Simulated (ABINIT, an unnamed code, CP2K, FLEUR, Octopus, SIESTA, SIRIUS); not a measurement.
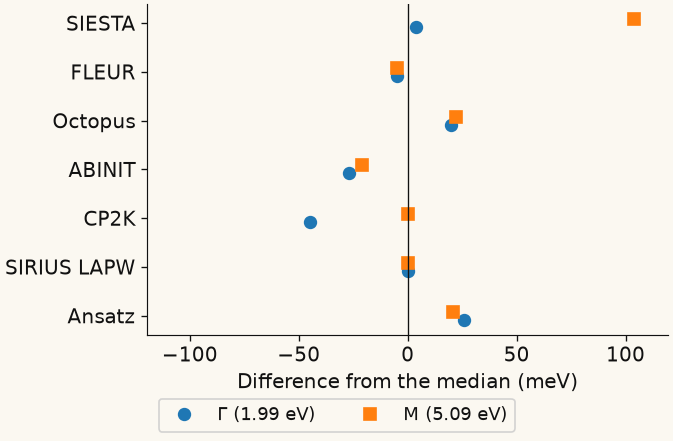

Lowest conduction level at each named k point, counted from the valence-band top at Γ, for wurtzite GaN, space group P6_3mc, 4 atoms in the cell; a = 3.180 Å, c = 5.166 Å (hexagonal axes). Seven programs ran PBE (no spin polarisation, no spin-orbit coupling) on the same cell and 10×10×5 k mesh. The plot shows each result less the median of the plane-wave, real-space and all-electron runs, which the legend gives.

Q: How well do the programs agree?

A: The plane-wave, real-space and all-electron programs (SIRIUS LAPW, Octopus, ABINIT, the unnamed code and FLEUR) agree within 53 meV at these points. CP2K departs by up to −45 meV (at Γ) and SIESTA departs by up to +104 meV (at M).

```csv
program,kind,valence electrons,Γ (eV),M (eV)
unnamed code,plane waves,36,2.013,5.108
SIRIUS LAPW,all-electron,–,1.987,5.087
CP2K,local basis,36,1.942,5.087
ABINIT,plane waves,36,1.960,5.066
Octopus,real-space grid,36,2.007,5.109
FLEUR,all-electron,–,1.982,5.082
SIESTA,local basis,36,1.991,5.191
```

Settings. SPMS NC, 1034 eV cutoff, Fermi-Dirac smearing of 0.05 eV (unnamed code). all-electron FP-LAPW, Fermi-Dirac smearing of 0.05 eV (SIRIUS 7.12.0). POTENTIAL_UZH Ga GTH-PBE-q13, N GTH-PBE-q5; TZVP-MOLOPT-PBE-GTH basis, Fermi-Dirac smearing of 0.05 eV (CP2K). JTH PAW PBE v2.0, 707 eV cutoff, Fermi-Dirac smearing of 0.05 eV (ABINIT 10.8.3 (patched build)). pseudodojo_pbe (PseudoDojo 0.5, PBE), Fermi-Dirac smearing of 0.05 eV (Octopus 16.4). all-electron, Fermi-Dirac smearing of 0.05 eV (FLEUR MaX-R8.1 (later development tree)). PseudoDojo 0.4 standard (PBE files), Fermi-Dirac smearing of 0.05 eV (SIESTA 5.4.2).

LDA, GGA and most meta-GGA functionals understate gaps. CP2K and SIESTA: the basis of atomic orbitals isn't converged, which shifts gaps and empty levels.

Wall-clock times with 4 atoms in the input: PBE band structure in the unnamed code, 29 s on 2 threads. The hosts were shared with other jobs. The unnamed code was a development build.
